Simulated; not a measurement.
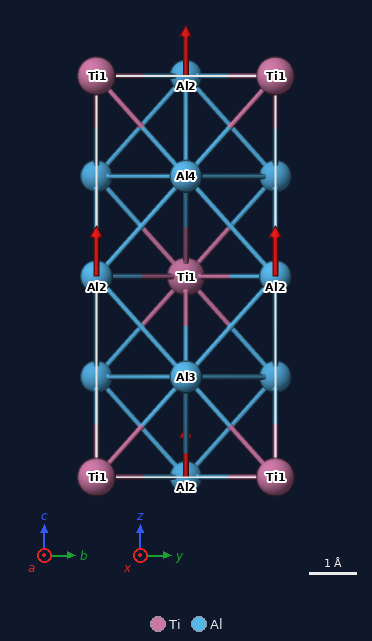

A scan of a crystal of TiAl₃ (I4/mmm): Al2 (one in each cell of 4 atoms) is moved along Cartesian [0 0 1], all else fixed. The picture shows the reference cell. The red arrows give the direction of positive displacement. The picture is a ball-and-stick view of the conventional cell (2 times the calculation's cell), seen along the a axis. Lengths and directions refer to the drawn axes.

Theory: DFT PBEsol, scalar-relativistic, plane waves, PAW. (plane-wave cutoff 420 eV; k-point mesh 18 × 18 × 18; occupations gaussian; smearing width 0.15 eV; no spin polarisation). Energies (free energies at the smearing named) are counted from the relaxed crystal.

Input
```yaml
crystal:
  lattice:
    - [-1.9077740733, 1.9077740733, 4.2769968076]
    - [1.9077740733, -1.9077740733, 4.2769968076]
    - [1.9077740733, 1.9077740733, -4.2769968076]
  atoms:
    - { symbol: Ti, position: [0.0, 0.0, 0.0] }
    - { symbol: Al, position: [0.5, 0.5, 0.0] }
    - { symbol: Al, position: [0.75, 0.25, 0.5] }
    - { symbol: Al, position: [0.25, 0.75, 0.5] }
basis:
  ecutwfc: 420
kpoints:
  mp_grid: { grid: [18, 18, 18] }
hamiltonian:
  xc: pbesol
scf:
  occupations: { method: gaussian, width: 0.15 }
output:
  forces: true
  stress: true
  eigenvalues: true
```

Launched with:
```bash
dft run input.yaml --threads 1 --pin off --max-ram 2560MiB --backend cpu --events-out ev --progress --plain --runs-dir out
```

> What energies does the calculation give (the displacement: −0.200, −0.150, −0.100, −0.050, 0.000, 0.025, 0.050, 0.075, 0.100, 0.125, 0.150, 0.175, 0.200 Å)?

```csv
displacement (Å),ΔE (meV/cell)
−0.200,85.9
−0.150,47.8
−0.100,21.1
−0.050,5.3
0.000,0.0
0.025,1.3
0.050,5.3
0.075,11.8
0.100,21.1
0.125,33.1
0.150,47.8
0.175,65.4
0.200,85.9
```

Points that are alike by symmetry were computed once.

The lowest computed point lies at the displacement 0.00 Å (0.0 meV/cell). The end points stand at 85.9 meV/cell (−0.20 Å) and 85.9 meV/cell (0.20 Å). A fit over the points gives a curvature at zero of about 4.2 eV/Å². The well is symmetric. The distortion takes the space group from I4/mmm to I4mm.

As a plot (hollow markers are points alike by symmetry):

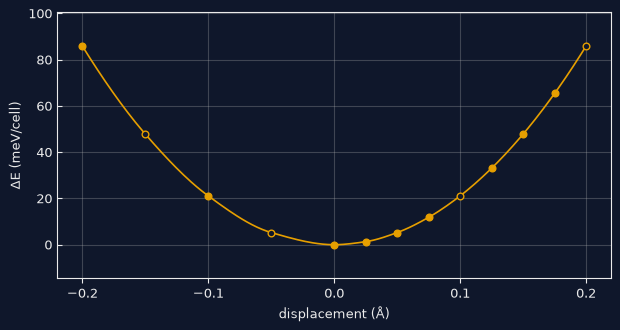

Cost: 9 of the runs behind this (PBEsol single point; inputs of 4 atoms) needed 14 to 27 s of wall time each (median 24 s), on one thread of Intel Xeon 6975P-C (Granite Rapids). The hosts were shared, so the times are rough. The program was a development build.
